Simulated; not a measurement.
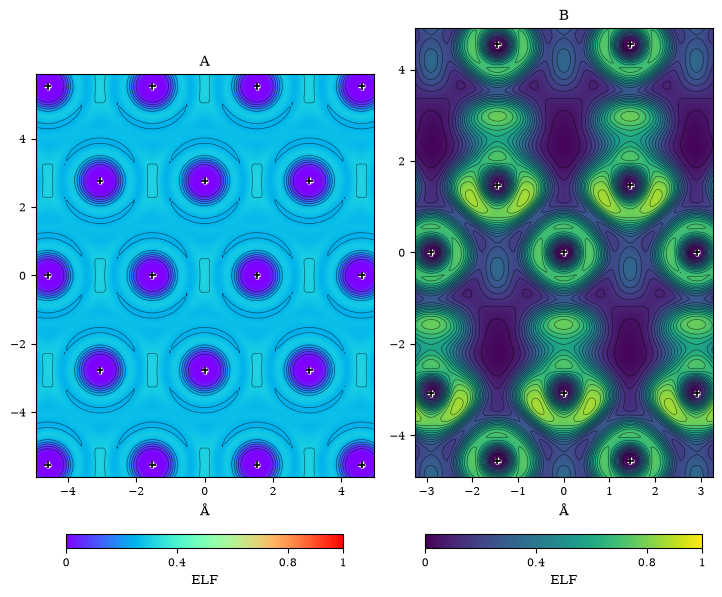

The ELF of 2 systems, each on a plane through atoms (crosses mark nuclei in the plane).

Method: DFT LDA, scalar-relativistic, plane waves, PAW.

System 1: WN2, the (101) plane of the conventional cell. Space group P-6m2; a structure from a database of computed crystals, not necessarily the ambient phase; changed on purpose from its base cell (shift of N2 along [0 0 1], its symmetry partners moved alike: +0.000 A in the relaxed cell; c/a of the conventional cell at fixed volume 1.3080); not relaxed (largest force 0.5 eV/Å); computed pressure about 3 GPa in this cell.

System 2: In, the (011̄) plane of the conventional cell. Space group I4/mmm; computed pressure about 9 GPa in this cell; computed without spin polarisation.

Q: Which map belongs to which system?

A: Panel A is system 2, In: the plane holds In. In–In (3.06 Å): the ELF is about 0.30 at the midpoint: no localised pair shows between them. Panel B is system 1, WN2: the plane holds W and N. W–N (2.07 Å): the ELF peaks at about 0.85 in the valence shell of N, 0.6 Å from its nucleus, and is about 0.30 at the midpoint.

Of two timed runs behind this (LDA single point), the shorter needed 13 s of wall time and the longer 28 s, on one thread of Arm Neoverse N1. Launch command: `dft run input.yaml --threads 1 --pin off --max-ram 2048MiB --backend cpu --events-out ev --progress --plain --runs-dir out`. The hosts were shared, so the times are rough. The program was a development build.
